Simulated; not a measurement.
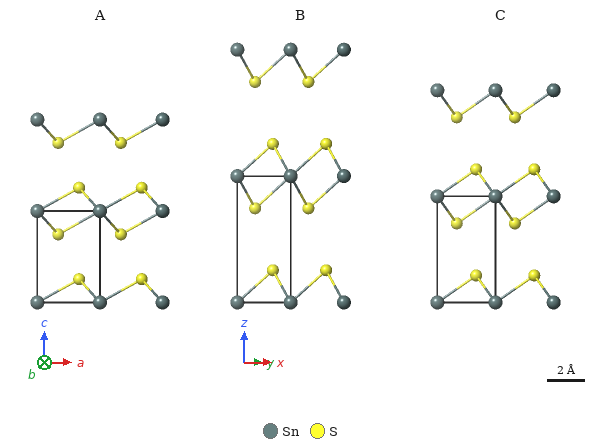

Crystalline SnS₂ (P-3m1): the ratio of the cell's length along z to its lengths across, counted as 1 for the reference, is changed at fixed volume (a c/a path), with the atoms kept at their fractional coordinates. x, y and z are the Cartesian axes of the input. Style: ball-and-stick. Shown: the cell of the calculation, repeated 2 × 2 × 2 with one cell outlined, along the b axis.

All numbers below come from DFT PBE+D3(BJ), scalar-relativistic, plane waves, PAW. Set-up: plane-wave cutoff 420 eV; k-point mesh 12 × 12 × 6; occupations gaussian; smearing width 0.05 eV; no spin polarisation. Energies (free energies at the smearing named) are counted from the relaxed crystal.

> Order these geometries by energy, lowest first.

Lowest first: C (the relative ratio 1.00, 0 meV/atom), A (the relative ratio 0.80, 122 meV/atom), B (the relative ratio 1.30, 320 meV/atom). Over the whole scan: of the computed points the lowest is at the relative ratio 1.00, 0 meV/atom. The end points stand at 122 meV/atom (0.80) and 320 meV/atom (1.30). The distortion keeps the space group P-3m1. At the relative ratio 1.30 the cell of the drawing goes a 3.670 → 3.362 Å, b 3.670 → 3.362 Å, c 5.800 → 6.909 Å. The band gap on the mesh, 1.24 eV in the reference, closes at 0.85, 1.30.

Run times: 9 of the runs behind this (PBE+D3(BJ) single point; inputs of 3 atoms) took 5.5 to 8.8 s of wall time each (median 6.2 s), on one thread of Intel Xeon Platinum 8259CL (Skylake/Cascade Lake). Launch command: `dft run input.yaml --threads 1 --pin off --max-ram 2560MiB --backend cpu --events-out ev --progress --plain --runs-dir out`. The hosts were shared with other jobs. The program was a development build.
